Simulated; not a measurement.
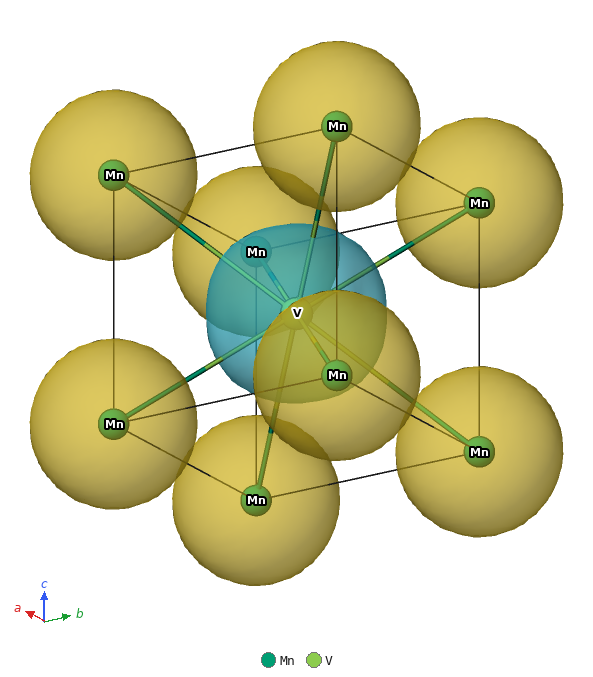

Figure. MnV. Isosurfaces of the spin density at +0.1 (yellow) and −0.1 e/Å³ (cyan), seen at an oblique angle. Sticks mark near contacts.

Space group Pm-3m; computed pressure about 10 GPa in this cell; spin-polarised.

Computed with an electronic-structure code, DFT r2SCAN, scalar-relativistic, plane waves, PAW.

The density is the valence pseudo-density of a PAW calculation; it isn't the true density close to the nuclei.

Q: Where is the spin, and how is it ordered?

A: The largest spin moments sit on Mn: +1.9 μB; V: −1.5 μB in one cell of 2 atoms: ferrimagnetic (opposed moments on unlike sites) in this solution. The cell of the calculation (2 atoms) carries 0.1 μB of net spin moment.

The run behind this (2 atoms in its input) needed 1.9 min (wall time) on one thread of Arm Neoverse V1, with a peak memory of 0.51 GiB. The host was shared, so the time is rough. The program was a development build.
